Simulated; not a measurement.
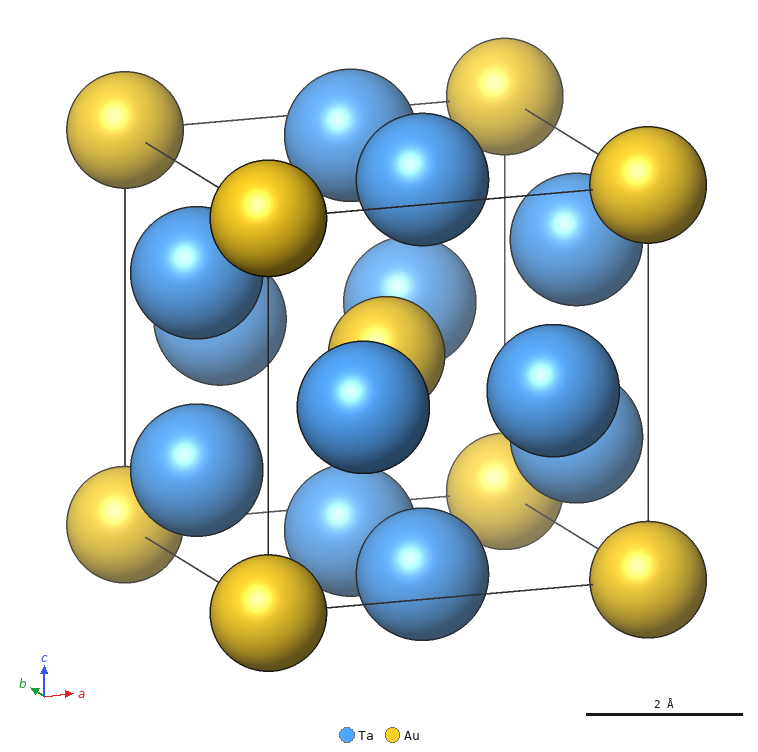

Drawn in the spheres-only manner and seen slightly off an axis. The edges of the simulation cell are marked.

```yaml
crystal:
  lattice:
    - [5.21859, 0.00000, 0.00000]
    - [0.00000, 5.21859, 0.00000]
    - [0.00000, 0.00000, 5.21859]
  atoms:
    - { symbol: Ta, position: [0.25000, 0.00000, 0.50000] }
    - { symbol: Ta, position: [0.50000, 0.75000, 0.00000] }
    - { symbol: Ta, position: [0.75000, 0.00000, 0.50000] }
    - { symbol: Ta, position: [0.50000, 0.25000, 0.00000] }
    - { symbol: Ta, position: [0.00000, 0.50000, 0.75000] }
    - { symbol: Ta, position: [0.00000, 0.50000, 0.25000] }
    - { symbol: Au, position: [0.00000, 0.00000, 0.00000] }
    - { symbol: Au, position: [0.50000, 0.50000, 0.50000] }
```

Theory: DFT, PAW plane waves, PBE. Numerical settings: E_cut = 420 eV, a 7×7×7 grid in reciprocal space, Fermi-Dirac smearing of 0.1 eV, no spin polarisation.

### What net charge does each kind of atom have (Bader)?

Ta +0.55 e; Au -1.64 e.

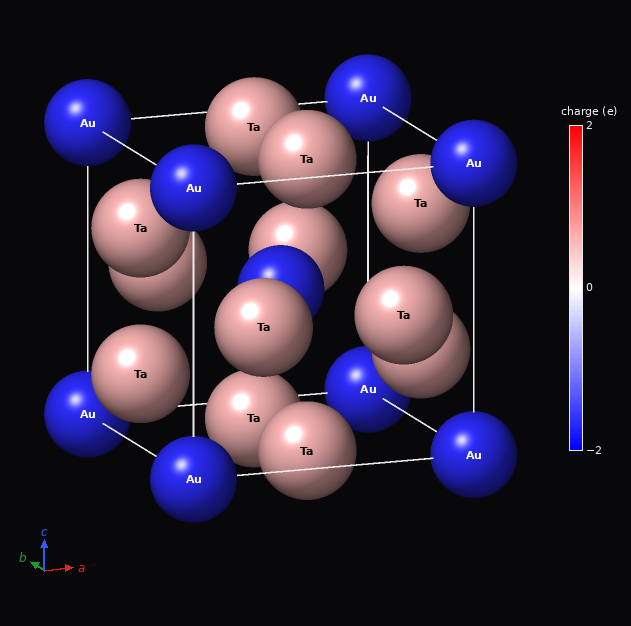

The atoms coloured by those charges.

Provenance: a structure as deposited in the Crystallography Open Database, scaled to 99.9 % of the listed volume; not relaxed. A calculation with the program used it as input.

Run time: the run behind this (8 atoms in its input) took 2.1 min of wall time on one thread (processor not recorded). The program was a development build.
